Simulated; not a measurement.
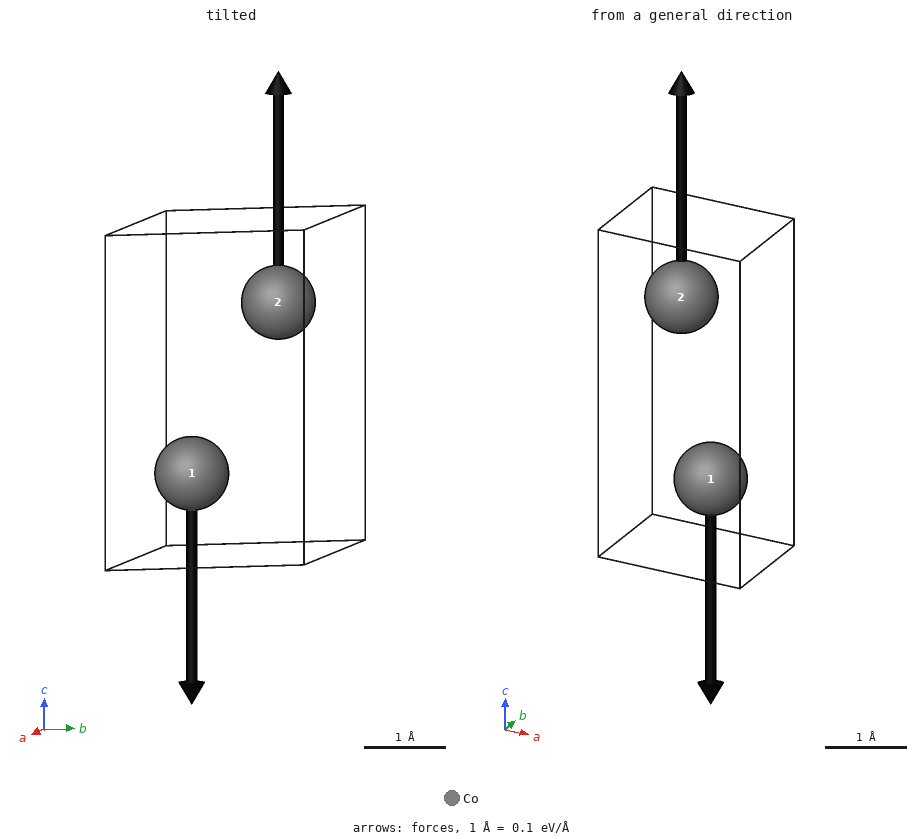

View slightly off an axis and from a general direction, drawn as a spheres-only model. Atoms at the boundary of the simulation cell (the box) are drawn once for each face, edge or corner they touch. The arrows are the computed forces on the atoms.

System: Co. Electronic-structure method: unnamed code, DFT PBEsol, scalar-relativistic, plane waves, PAW. Parameters: plane-wave cutoff 420 eV, k-grid 24×24×12, Gaussian smearing of 0.15 eV, collinear spins.

Are the forces small enough to call this converged?

Answer. No. The atoms still feel forces of up to about 0.25 eV/Å, far above a usual threshold of 0.01 to 0.03 eV/Å.

Which atom feels the largest force?

Answer. Co1 and Co2, about 0.25 eV/Å.

Provenance: a structure listed in the Materials Project. The cell was then strained or its atoms displaced on purpose. The program was used for an electronic-structure calculation on it.

Run time: the PBEsol single point behind this (2 atoms in its input) took 28 s on one thread of Intel Xeon 6975P-C (Granite Rapids), with a peak memory of 0.83 GiB. The host was shared with other jobs. The program was a development build.
